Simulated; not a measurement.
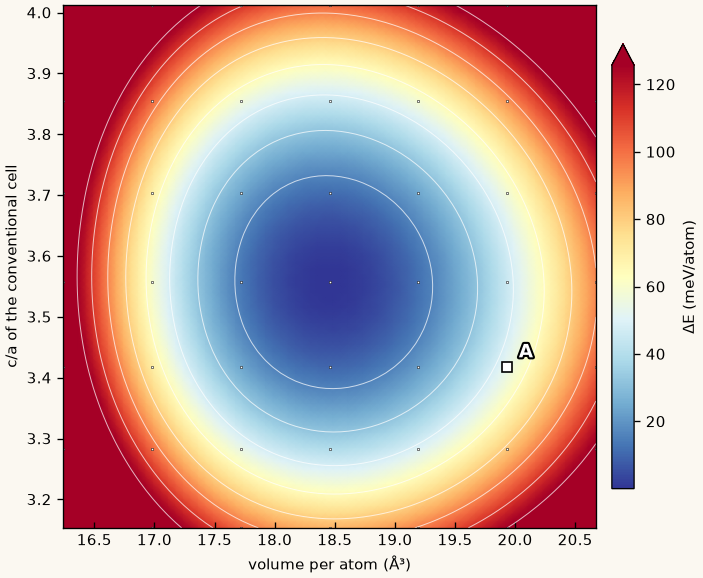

TaS2 (P6_3/mmc, No. 194; 6 atoms in the cell). 
- The energy is mapped over volume and the cell's shape.
- Coordinates scanned: (1) volume per atom; (2) c/a of the conventional cell.
- Nothing is relaxed (fractional coordinates fixed).
- The grid has 7 × 7 points.
- Points are written as (first, second).
- Energies are in meV/atom, from the lowest grid point.
- The calculation used an electronic-structure code, DFT PBE+D3(BJ), scalar-relativistic, plane waves, PAW. Settings: cutoff 420 eV, k-mesh 15×15×4 in the order of the run's cell vectors, gaussian smearing 0.15 eV, no spin polarisation.

Drawn: a smooth colour map with a few white contour lines, dots at the grid points, one colour for all values above the top of the scale, the point A. Between grid points the surface is interpolated.

> Is A at rest? If not, where is it pushed?

A, at (19.93 Å³, 3.417), is not a stationary point. The computed force is 56 meV/atom for each Å³ towards smaller values of volume per atom and 136 meV/atom for each unit towards larger values of c/a of the conventional cell.

The run behind this (6 atoms in its input) took 11 min of wall time on 4 threads of Intel Xeon at 2.5 GHz (Skylake/Cascade Lake). The command was `dft run input.yaml --threads 4 --pin off --max-ram 8192MiB --backend cpu --events-out ev --progress --plain --runs-dir out`. The host was shared, so the time is rough. The program was a development build.
